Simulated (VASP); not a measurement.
**Run report: Cu2O, band-structure calculation**

The run: band-structure calculation of Cu2O (P4₂/nnm, 6 atoms in the cell). Method and program: DFT, PBE, plane waves, PAW (VASP 6.6.1).

The structure derives from a Materials Project entry. The geometry comes from this level: r2SCAN (a point of a series of strains). It belongs to a series of runs on one base structure; here: uniaxial_z strain -1.0%.

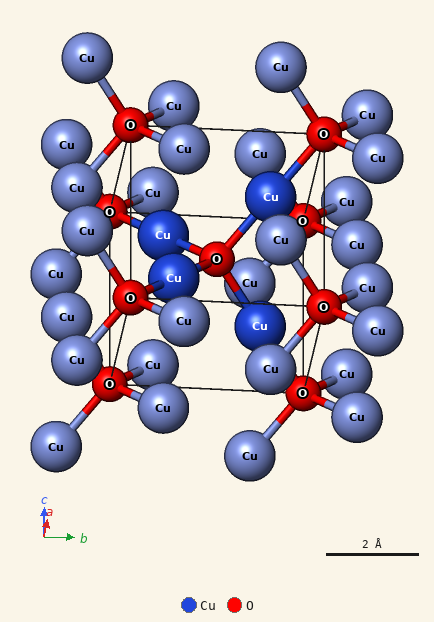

*The input geometry (ball-and-stick view of the cell of the calculation, seen at an oblique angle; neighbours outside the cell are drawn fainter). An atom can appear more than once, as a periodic image.*

Near neighbours in the periodic cell (some may lie outside the picture): Cu has 2 O at 1.83 Å; O has 4 Cu at 1.83 Å.

**Results in brief**

- outcome: converged
- space group (tolerance 0.01 Å): P4₂/nnm (134)
- electrons treated: 56
- free energy: −27.2010 eV
- Fermi energy: 5.307 eV
- band gap: 0.57 eV
- pressure: 6.73 GPa
- largest force (length of the vector): under 0.001 eV/Å
- hardware: 1 CPU thread, shared host
- wall time: 100 s
- peak memory: 0.27 GiB

**Notes**

The cell is under a pressure of 6.7 GPa at this level, so it is not at its volume of zero pressure.

**INCAR**
```
ENCUT = 520.000000
SIGMA = 0.020000
EDIFF = 1.00e-07
GGA = PE
PREC = Accurate
IBRION = -1
ISIF = 2
ISMEAR = -1
NBANDS = 37
NELM = 120
NSW = 0
LASPH = .TRUE.
LCHARG = .TRUE.
LELF = .TRUE.
LWAVE = .FALSE.
LREAL = .FALSE.
```

**KPOINTS**
```
KPOINTS created by Atomic Simulation Environment
0
Gamma
6 6 6
0 0 0
```

**KPOINTS_OPT**
```
special points
4
Reciprocal
0.0000000000 0.0000000000 0.0000000000 1
0.0000000000 0.5000000000 0.0000000000 1
0.5000000000 0.5000000000 0.0000000000 1
0.5000000000 0.5000000000 0.5000000000 1
```

**POSCAR**
```
Cu O
 1.0000000000000000
     4.2460802981999999    0.0000000000000000    0.0000000000000000
     0.0000000000000000    4.2460802981999999    0.0000000000000000
     0.0000000000000000    0.0000000000000000    4.2036194951999999
 Cu  O
   4   2
Cartesian
  1.0615200745500000  1.0615200745500000  3.1527146213999999
  3.1845602236500006  1.0615200745500000  1.0509048738000000
  1.0615200745500000  3.1845602236500006  1.0509048738000000
  3.1845602236500006  3.1845602236500006  3.1527146213999999
  2.1230401490999999  2.1230401490999999  2.1018097475999999
  0.0000000000000000  0.0000000000000000  0.0000000000000000
```

Run as:
```bash
mpirun -np 1 vasp_std
```

**OSZICAR**
```
N       E                     dE             d eps       ncg     rms          rms(c)
DAV:   1     0.543213532213E+03    0.54321E+03   -0.24904E+04  2976   0.240E+03
DAV:   2     0.608047320987E+02   -0.48241E+03   -0.45786E+03  2985   0.453E+02
DAV:   3    -0.279122213063E+02   -0.88717E+02   -0.84412E+02  3713   0.216E+02
DAV:   4    -0.333152647469E+02   -0.54030E+01   -0.53235E+01  4208   0.607E+01
DAV:   5    -0.333742640513E+02   -0.58999E-01   -0.58974E-01  3981   0.744E+00    0.186E+01
DAV:   6    -0.303141017397E+02    0.30602E+01   -0.51913E+01  3956   0.134E+02    0.122E+01
DAV:   7    -0.271518760857E+02    0.31622E+01   -0.13583E+01  3878   0.861E+01    0.312E+00
DAV:   8    -0.272295326072E+02   -0.77657E-01   -0.15035E+00  3592   0.690E+00    0.164E+00
DAV:   9    -0.272078892213E+02    0.21643E-01   -0.82592E-02  4008   0.381E+00    0.618E-01
DAV:  10    -0.272019609155E+02    0.59283E-02   -0.33946E-02  4003   0.280E+00    0.267E-01
DAV:  11    -0.272010857232E+02    0.87519E-03   -0.56365E-03  4754   0.878E-01    0.718E-02
DAV:  12    -0.272010211742E+02    0.64549E-04   -0.84043E-04  4004   0.290E-01    0.171E-02
DAV:  13    -0.272010289686E+02   -0.77945E-05   -0.80471E-05  4028   0.136E-01    0.766E-03
DAV:  14    -0.272010282663E+02    0.70230E-06   -0.92410E-06  3723   0.575E-02    0.229E-03
DAV:  15    -0.272010281519E+02    0.11444E-06   -0.19145E-06  4152   0.135E-02    0.130E-03
DAV:  16    -0.272010281119E+02    0.39958E-07   -0.87514E-08  1820   0.394E-03
   1 F= -.27201028E+02 E0= -.27201028E+02  d E =-.528009E-08
       N       E                     dE             ncg
DAV:   1     0.677924386776E+04   -0.26787E+04      296
DAV:   2     0.490715727375E+04   -0.18721E+04      296
DAV:   3     0.457734720214E+04   -0.32981E+03      337
DAV:   4     0.455298330389E+04   -0.24364E+02      403
DAV:   5     0.455265486897E+04   -0.32843E+00      379
DAV:   6     0.455264861286E+04   -0.62561E-02      395
DAV:   7     0.455264845918E+04   -0.15368E-03      387
DAV:   8     0.455264845541E+04   -0.37701E-05      379
DAV:   9     0.455264845521E+04   -0.20410E-06      270
DAV:  10     0.455264845520E+04   -0.10096E-07      209
```

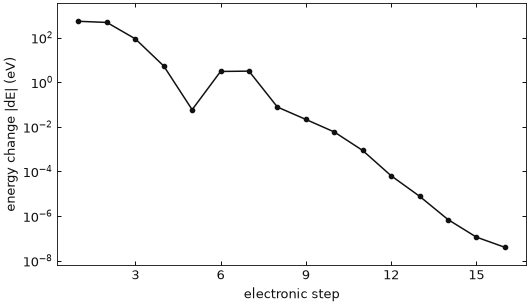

*Convergence of the self-consistent field: energy change |dE| against the electronic step.*

It takes 16 electronic steps. The density is held fixed in the first few steps, and dE rises again when its update begins.

**Parts of OUTCAR**
```
k-points           NKPTS =     40   k-points in BZ     NKDIM =     40   number of bands    NBANDS=     37

   NELECT =      56.0000    total number of electrons

   dimension x,y,z NGX =    32 NGY =   32 NGZ =   32
   dimension x,y,z NGXF=    64 NGYF=   64 NGZF=   64

  energy-cutoff  :      520.00
  volume of cell :       75.79
      direct lattice vectors                 reciprocal lattice vectors
     4.246080298  0.000000000  0.000000000     0.235511326  0.000000000  0.000000000
     0.000000000  4.246080298  0.000000000     0.000000000  0.235511326  0.000000000
     0.000000000  0.000000000  4.203619495     0.000000000  0.000000000  0.237890228

 k-points in reciprocal lattice and weights: KPOINTS created by Atomic Simulation Env
   0.00000000  0.00000000  0.00000000       0.005
   0.16666667  0.00000000  0.00000000       0.019
   0.33333333  0.00000000  0.00000000       0.019
   0.50000000  0.00000000  0.00000000       0.009
   0.16666667  0.16666667  0.00000000       0.019
   0.33333333  0.16666667  0.00000000       0.037
   0.50000000  0.16666667  0.00000000       0.019
   0.33333333  0.33333333  0.00000000       0.019
   0.50000000  0.33333333  0.00000000       0.019
   0.50000000  0.50000000  0.00000000       0.005
   0.00000000  0.00000000  0.16666667       0.009
   0.16666667  0.00000000  0.16666667       0.037
   0.33333333  0.00000000  0.16666667       0.037
   0.50000000  0.00000000  0.16666667       0.019
   0.16666667  0.16666667  0.16666667       0.037
   0.33333333  0.16666667  0.16666667       0.074
   0.50000000  0.16666667  0.16666667       0.037
   0.33333333  0.33333333  0.16666667       0.037
   0.50000000  0.33333333  0.16666667       0.037
   0.50000000  0.50000000  0.16666667       0.009
   0.00000000  0.00000000  0.33333333       0.009
   0.16666667  0.00000000  0.33333333       0.037
   0.33333333  0.00000000  0.33333333       0.037
   0.50000000  0.00000000  0.33333333       0.019
   0.16666667  0.16666667  0.33333333       0.037
   0.33333333  0.16666667  0.33333333       0.074
   0.50000000  0.16666667  0.33333333       0.037
   0.33333333  0.33333333  0.33333333       0.037
   0.50000000  0.33333333  0.33333333       0.037
   0.50000000  0.50000000  0.33333333       0.009
   0.00000000  0.00000000  0.50000000       0.005
   0.16666667  0.00000000  0.50000000       0.019
   0.33333333  0.00000000  0.50000000       0.019
   0.50000000  0.00000000  0.50000000       0.009
   0.16666667  0.16666667  0.50000000       0.019
   0.33333333  0.16666667  0.50000000       0.037
   0.50000000  0.16666667  0.50000000       0.019
   0.33333333  0.33333333  0.50000000       0.019
   0.50000000  0.33333333  0.50000000       0.019
   0.50000000  0.50000000  0.50000000       0.005

 E-fermi :   5.3073

 k-point     1 :       0.0000    0.0000    0.0000
  band No.  band energies     occupation
      1     -15.3264      2.00000
      2     -14.5494      2.00000
      3      -2.4342      2.00000
      4      -2.4342      2.00000
      5      -2.3914      2.00000
      6       0.0097      2.00000
      7       0.0724      2.00000
      8       0.0724      2.00000
      9       0.0973      2.00000
     10       1.8785      2.00000
     11       1.8806      2.00000
     12       2.0088      2.00000
     13       2.0088      2.00000
     14       2.0246      2.00000
     15       2.9045      2.00000
     16       2.9312      2.00000
     17       3.0270      2.00000
     18       3.0270      2.00000
     19       3.0508      2.00000
     20       3.1844      2.00000
     21       3.1845      2.00000
     22       3.1845      2.00000
     23       3.3762      2.00000
     24       3.3762      2.00000
     25       3.3857      2.00000
     26       4.9926      2.00000
     27       4.9926      2.00000
     28       5.0179      2.00000
     29       5.5854      0.00000
     30       6.1383      0.00000
     31       6.2313      0.00000
     32      13.0242      0.00000
     33      13.0242      0.00000
     34      13.1714      0.00000
     35      14.3502      0.00000
     36      14.3502      0.00000
     37      14.4699      0.00000

 k-point     2 :       0.1667    0.0000    0.0000
  band No.  band energies     occupation
      1     -15.2738      2.00000
      2     -14.6004      2.00000
      3      -2.3603      2.00000
      4      -2.3286      2.00000
      5      -2.2876      2.00000
      6      -0.5331      2.00000
      7      -0.1977      2.00000
      8      -0.1732      2.00000
      9       0.4707      2.00000
     10       1.9296      2.00000
     11       2.0101      2.00000
     12       2.0427      2.00000
     13       2.2080      2.00000
     14       2.2211      2.00000
     15       2.8971      2.00000
     16       2.9464      2.00000
     17       2.9669      2.00000
     18       3.0717      2.00000
     19       3.0852      2.00000
     20       3.0870      2.00000
     21       3.2381      2.00000
     22       3.2417      2.00000
     23       3.2450      2.00000
     24       3.3539      2.00000
     25       3.3626      2.00000
     26       4.0938      2.00000
     27       4.9243      2.00000
     28       4.9460      2.00000
     29       5.8282      0.00000
     30       6.6484      0.00000
     31       7.1234      0.00000
     32      12.5503      0.00000
     33      12.8924      0.00000
     34      13.0181      0.00000
     35      13.0325      0.00000
     36      13.7565      0.00000
     37      13.8837      0.00000

 k-point     3 :       0.3333    0.0000    0.0000
  band No.  band energies     occupation
      1     -15.1309      2.00000
      2     -14.7416      2.00000
      3      -2.1306      2.00000
      4      -2.0428      2.00000
      5      -2.0088      2.00000
      6      -1.1757      2.00000
      7      -0.7267      2.00000
      8      -0.7027      2.00000
      9       0.9228      2.00000
     10       1.9149      2.00000
     11       2.0846      2.00000
     12       2.3218      2.00000
     13       2.5362      2.00000
     14       2.5444      2.00000
     15       2.7140      2.00000
     16       2.7826      2.00000
     17       2.8718      2.00000
     18       2.9988      2.00000
     19       3.0236      2.00000
     20       3.0261      2.00000
     21       3.1521      2.00000
     22       3.2011      2.00000
     23       3.2808      2.00000
     24       3.2868      2.00000
     25       3.5474      2.00000
     26       3.5560      2.00000
     27       4.7413      2.00000
     28       4.7533      2.00000
     29       6.4864      0.00000
     30       7.7351      0.00000
     31       7.7826      0.00000
     32      11.0353      0.00000
     33      12.6362      0.00000
     34      12.7229      0.00000
     35      12.7433      0.00000
     36      13.0020      0.00000
     37      13.1078      0.00000

 k-point     4 :       0.5000    0.0000    0.0000
  band No.  band energies     occupation
      1     -14.9358      2.00000
      2     -14.9358      2.00000
      3      -1.7826      2.00000
      4      -1.7826      2.00000
      5      -1.7324      2.00000
      6      -1.7324      2.00000
      7      -1.0572      2.00000
      8      -1.0572      2.00000
      9       1.4781      2.00000
     10       1.4781      2.00000
     11       2.3494      2.00000
     12       2.3494      2.00000
     13       2.5447      2.00000
     14       2.5447      2.00000
     15       2.7507      2.00000
     16       2.7507      2.00000
     17       2.8995      2.00000
     18       2.8995      2.00000
     19       2.8997      2.00000
     20       2.8997      2.00000
     21       3.0738      2.00000
     22       3.0738      2.00000
     23       3.2664      2.00000
     24       3.2664      2.00000
     25       3.7675      2.00000
     26       3.7675      2.00000
     27       4.6000      2.00000
     28       4.6000      2.00000
     29       7.3128      0.00000
     30       7.3128      0.00000
     31       9.2374      0.00000
     32       9.2374      0.00000
     33      12.5410      0.00000
     34      12.5410      0.00000
     35      12.7804      0.00000
     36      12.7804      0.00000
     37      14.3504      0.00000

 k-point     5 :       0.1667    0.1667    0.0000
  band No.  band energies     occupation
      1     -15.2272      2.00000
      2     -14.6435      2.00000
      3      -2.4552      2.00000
      4      -2.2009      2.00000
      5      -2.0755      2.00000
      6      -0.9401      2.00000
      7      -0.3640      2.00000
      8      -0.1739      2.00000
      9       0.5953      2.00000
     10       1.9771      2.00000
     11       2.0631      2.00000
     12       2.1265      2.00000
     13       2.2554      2.00000
     14       2.3707      2.00000
     15       2.8830      2.00000
     16       2.9273      2.00000
     17       2.9457      2.00000
     18       2.9862      2.00000
     19       3.1201      2.00000
     20       3.1781      2.00000
     21       3.1818      2.00000
     22       3.1911      2.00000
     23       3.2374      2.00000
     24       3.2851      2.00000
     25       3.3621      2.00000
     26       3.9990      2.00000
     27       4.5652      2.00000
     28       4.8778      2.00000
     29       6.0521      0.00000
     30       7.1776      0.00000
     31       7.4986      0.00000
     32      11.7002      0.00000
     33      11.8211      0.00000
     34      12.9104      0.00000
     35      13.3358      0.00000
     36      13.8280      0.00000
     37      13.9878      0.00000

 [... the levels of 34 k-points are left out ...]

 k-point    40 :       0.5000    0.5000    0.5000
  band No.  band energies     occupation
      1     -15.1379      2.00000
      2     -14.6312      2.00000
      3      -2.3216      2.00000
      4      -2.3216      2.00000
      5      -2.3044      2.00000
      6      -0.8299      2.00000
      7      -0.8299      2.00000
      8      -0.8277      2.00000
      9       1.6663      2.00000
     10       1.6663      2.00000
     11       1.6830      2.00000
     12       2.3836      2.00000
     13       2.4104      2.00000
     14       2.6187      2.00000
     15       2.6366      2.00000
     16       2.6366      2.00000
     17       2.9878      2.00000
     18       2.9878      2.00000
     19       2.9932      2.00000
     20       3.1942      2.00000
     21       3.1942      2.00000
     22       3.2005      2.00000
     23       3.3190      2.00000
     24       3.3286      2.00000
     25       3.9921      2.00000
     26       4.4086      2.00000
     27       4.4170      2.00000
     28       4.4170      2.00000
     29       7.4125      0.00000
     30       7.4125      0.00000
     31       7.4769      0.00000
     32       9.9603      0.00000
     33       9.9603      0.00000
     34       9.9791      0.00000
     35      12.1444      0.00000
     36      12.9311      0.00000
     37      18.9445      0.00000

  Total        3.1625058      3.1625058      3.2219980      0.0000000      0.0000000      0.0000000
  in kB       66.8562651     66.8562651     68.1139467      0.0000000      0.0000000      0.0000000
  external PRESSURE =      67.2754923 kB  Pullay stress =       0.0000000 kB

 POSITION                                       TOTAL-FORCE (eV/Angst)
 -----------------------------------------------------------------------------------
      1.06152      1.06152      3.15271         0.000000      0.000000      0.000000
      3.18456      1.06152      1.05090        -0.000000     -0.000000     -0.000000
      1.06152      3.18456      1.05090        -0.000000      0.000000     -0.000000
      3.18456      3.18456      3.15271         0.000000     -0.000000     -0.000000
      2.12304      2.12304      2.10181        -0.000000     -0.000000      0.000000
      0.00000      0.00000      0.00000        -0.000000     -0.000000      0.000000
 -----------------------------------------------------------------------------------
    total drift:                               -0.000000      0.000000     -0.000000

  FREE ENERGIE OF THE ION-ELECTRON SYSTEM (eV)
  ---------------------------------------------------
  free  energy   TOTEN  =       -27.2010281119 eV

  energy  without entropy=      -27.2010281066  energy(sigma->0) =      -27.20102811
```

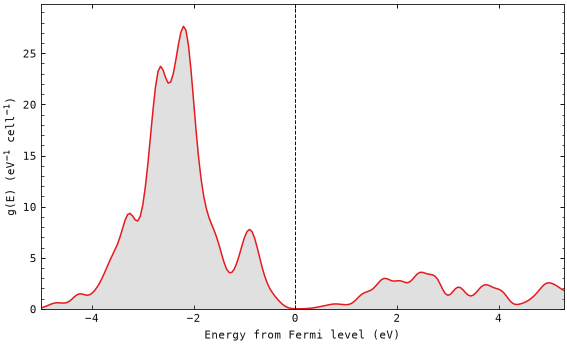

*Density of states (the curve is built from the levels of the k mesh with Gaussians 0.3 eV wide, which also blur the band edges), with energies from the Fermi level.*

Small ripples come from the finite k-point mesh.

Hardware used: one MPI rank of Intel Xeon Platinum 8488C. The machine was shared with other jobs.
